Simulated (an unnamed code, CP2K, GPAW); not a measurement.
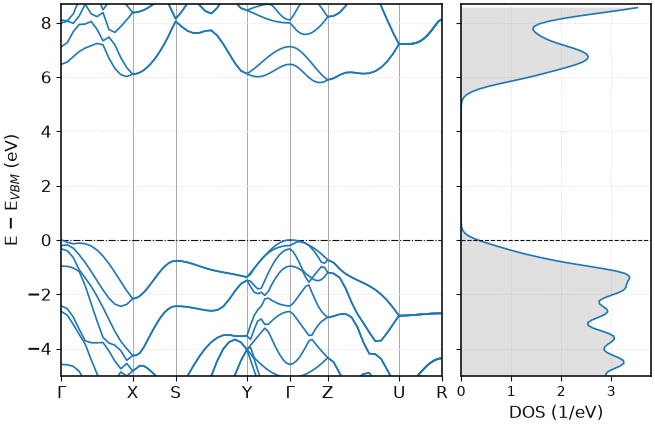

Band structure and density of states. Energies are counted from the top of the valence band. The path runs straight from each named point to the next. The DOS curve is built from the levels of the k mesh with Gaussians 0.55 eV wide, which also blur the band edges; ripples of that width can come from the mesh.

Question: Which system does the plot belong to?
A. zincblende ZnS, space group F-43m (No. 216), 2 atoms in the primitive cell (cubic a = 5.458 Å); PBE
B. BN, space group Pnma (No. 62), 8 atoms in the cell (a = 4.88 Å, b = 2.59 Å, c = 4.29 Å, α = 90.00°, β = 90.00°, γ = 90.00°); PBEsol
C. bcc Zn, space group Im-3m (No. 229), 1 atom in the primitive cell (cubic a = 3.138 Å); r2SCAN

Answer: B. The material is gapped. The gap along this path is 5.79 eV and indirect, from the valence-band top at Γ to the conduction-band bottom between Γ and Z; the smallest direct gap is 6.15 eV, between Γ and Z. Points of the k mesh that the path doesn't sample narrow it to 5.53 eV. At Z the lowest conduction band lies only 0.10 eV higher. The top valence level at Γ is a single band, not degenerate (spin aside). The top valence band spans 2.8 eV and the lowest conduction band 2.3 eV. A primitive orthorhombic lattice: the path Γ–X–S–Y–Γ–Z–U–R runs through the special points of its Brillouin zone.

unnamed code; PBEsol, all-electron LAPW, no spin polarisation, no spin-orbit coupling, 6×10×6 k mesh.

LDA, GGA and most meta-GGA functionals understate gaps. The cell is at −5 GPa in this functional. The usual form of BN is layered hexagonal. In reduced coordinates of the cell that was run, X is (0, 0.5, 0), S is (0, 0.5, 0.5), Y is (0, 0, 0.5), Z is (0.5, 0, 0), U is (0.5, 0.5, 0) and R is (0.5, 0.5, 0.5).

Wall time: PBEsol band structure in the unnamed code (8 atoms), 93 s on 4 threads of Intel Xeon at 2.5 GHz (Skylake/Cascade Lake). The hosts were shared, so the times are rough. The unnamed code was a development build.
